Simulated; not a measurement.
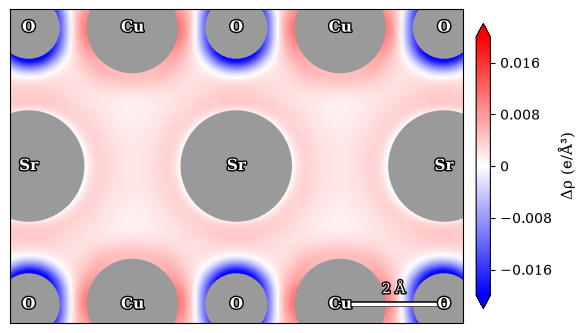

SrCuO$_{2}$: difference of two self-consistent densities at the same geometry, ρ(LDA+U) − ρ(PBE+U), on the (011) plane of the conventional cell. Grey discs cover the cores, where the PAW densities can't be compared. Cores are masked to 1.0 Å (Sr), 0.9 Å (Cu) and 0.6 Å (O).

Space group P4/mmm. It comes out metallic: the primitive cell's electron count is odd and spin wasn't tried, so the real compound may order its spins or charges. Effective Hubbard U: 4.0 eV on Cu d. The cell comes from a database of computed structures, not from a measurement.

Both runs: unnamed code, scalar-relativistic, plane waves and PAW, same cutoff, k-points and PAW files (made with PBE).

Q: What differs between the two levels of theory?

A: Against PBE+U, and outside the masked cores, the largest gain lies at the edge of the masked core of Cu, and the largest loss lies at the edge of the masked core of O. Bader charges are Sr +1.55, Cu +0.83 and O −1.19 e with PBE+U and Sr +1.53, Cu +0.81 and O −1.17 e with LDA+U. At this volume the pressure is 5 GPa with PBE+U and −6 GPa with LDA+U.

Cost: of two timed runs behind this (inputs of 4 atoms), the shorter needed 26 s of wall time and the longer 28 s, on one thread of Arm Neoverse V2. Launch command: `dft run input.yaml --threads 1 --pin off --max-ram 2560MiB --backend cpu --events-out ev --progress --plain --runs-dir out`. The hosts were shared, so the times are rough. The program was a development build.
